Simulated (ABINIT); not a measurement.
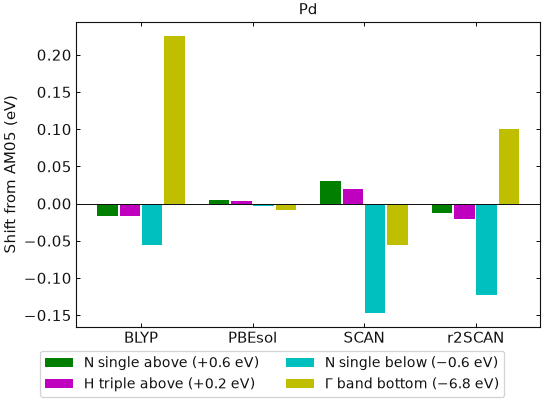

Levels near the Fermi level of bcc Pd, space group Im-3m, 1 atom in the primitive cell (cubic a = 3.145 Å), a metal, by five methods on one cell, as shifts from AM05. Each level is counted from the Fermi level of its run and named by k point, degeneracy (spin aside) and side; the legend gives its AM05 energy; the band bottom is the lowest valence level above the core-like shells. The cell is at −11 GPa in AM05.

Which method departs most from AM05, and how?

BLYP: it moves N single above by −0.02 eV, H triple above by −0.02 eV, N single below by −0.06 eV and Γ band bottom by +0.23 eV.

How does the occupied bandwidth compare?

The Fermi level lies 6.85 eV (AM05), 6.62 eV (BLYP), 6.86 eV (PBEsol), 6.90 eV (SCAN) and 6.75 eV (r2SCAN) above the band bottom.

| method | N single above (eV) | H triple above (eV) | N single below (eV) | Γ band bottom (eV) |
| --- | --- | --- | --- | --- |
| AM05 | 0.57 | 0.21 | −0.64 | −6.85 |
| BLYP | 0.55 | 0.20 | −0.69 | −6.62 |
| PBEsol | 0.57 | 0.22 | −0.64 | −6.86 |
| SCAN | 0.60 | 0.23 | −0.78 | −6.90 |
| r2SCAN | 0.56 | 0.19 | −0.76 | −6.75 |

Settings. AM05: JTH PAW PBE v2.0, 12×12×12 k mesh, 707 eV cutoff, Fermi-Dirac smearing of 0.05 eV (ABINIT). BLYP: JTH PAW PBE v2.0, 12×12×12 k mesh, 707 eV cutoff, Fermi-Dirac smearing of 0.05 eV (ABINIT 10.8.3 (patched build)). PBEsol: JTH PAW PBE v2.0, 12×12×12 k mesh, 707 eV cutoff, Fermi-Dirac smearing of 0.05 eV (ABINIT). SCAN: JTH PAW PBE v2.0, 12×12×12 k mesh, 707 eV cutoff, Fermi-Dirac smearing of 0.05 eV (ABINIT). r2SCAN: JTH PAW PBE v2.0, 12×12×12 k mesh, 707 eV cutoff, Fermi-Dirac smearing of 0.05 eV (ABINIT). No run carries moments or holds spin-orbit coupling.

The PAW data sets were made with another functional. This isn't the form of Pd at room conditions, which is fcc. The Fermi levels are those of this mesh and smearing.

Wall times: PBEsol band structure, 36 s; BLYP band structure, 37 s; AM05 band structure, 44 s; SCAN band structure, 2.3 min; r2SCAN band structure, 2.4 min. They ran on one thread of Arm Neoverse V2. Launch command: `abinit run.abi > log 2>&1`. The times give a sense of scale, and aren't a controlled comparison. The hosts were shared, so the times are rough.
